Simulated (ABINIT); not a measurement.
```
Au Hf
1.0
     3.23090    0.00000    0.00000
     0.00000    3.23090    0.00000
     0.00000    0.00000   11.60570
Au Hf
2 4
Direct
  0.00000 0.00000 0.00000
  0.50000 0.50000 0.50000
  0.00000 0.00000 0.66000
  0.50000 0.50000 0.16000
  0.00000 0.00000 0.34000
  0.50000 0.50000 0.84000
```

Space group I4/mmm; not relaxed (largest force 0.5 eV/Å); computed pressure about 3 GPa in this cell.

Theory: ABINIT Kohn-Sham DFT of a periodic cell, PBE, JTH PAW PBE v2.0 (ABINIT).

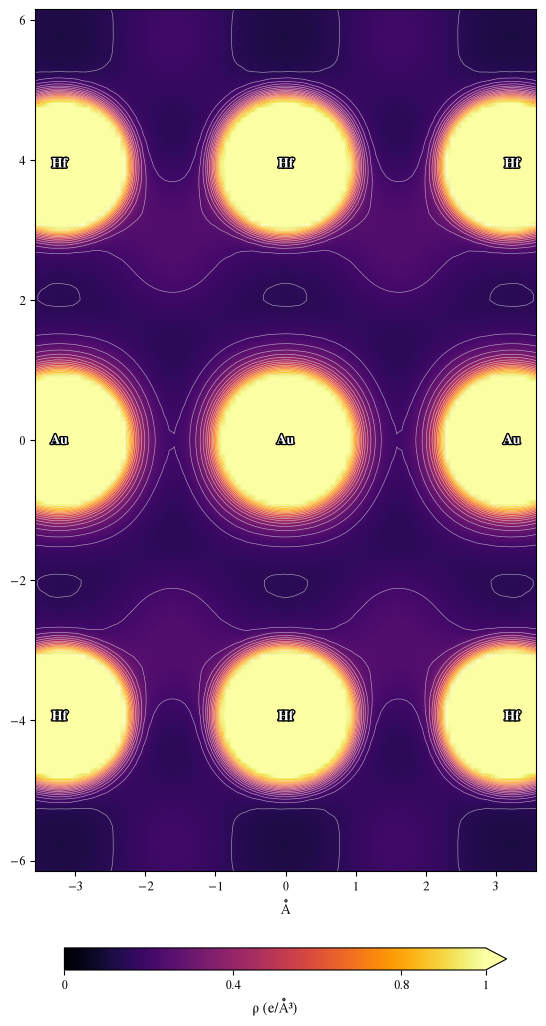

Hf2Au. Valence electron density on the (010) plane of the conventional cell.

What do the fields say about this system?

Answer. Atoms in the plane: Au and Hf. Au–Au (3.23 Å): the density is about 0.2 e/Å³ at the midpoint. Hf–Hf (3.23 Å): ρ at the midpoint is about 0.18 e/Å³. Between the atoms the lowest density in this plane is 0.11 e/Å³.

Run time: the PBE single point behind this (3 atoms in its input) needed 21 min (wall time) on one thread of Intel Xeon at 2.7 GHz. Command: `abinit run.abi > log 2>&1`. The host was shared with other jobs.
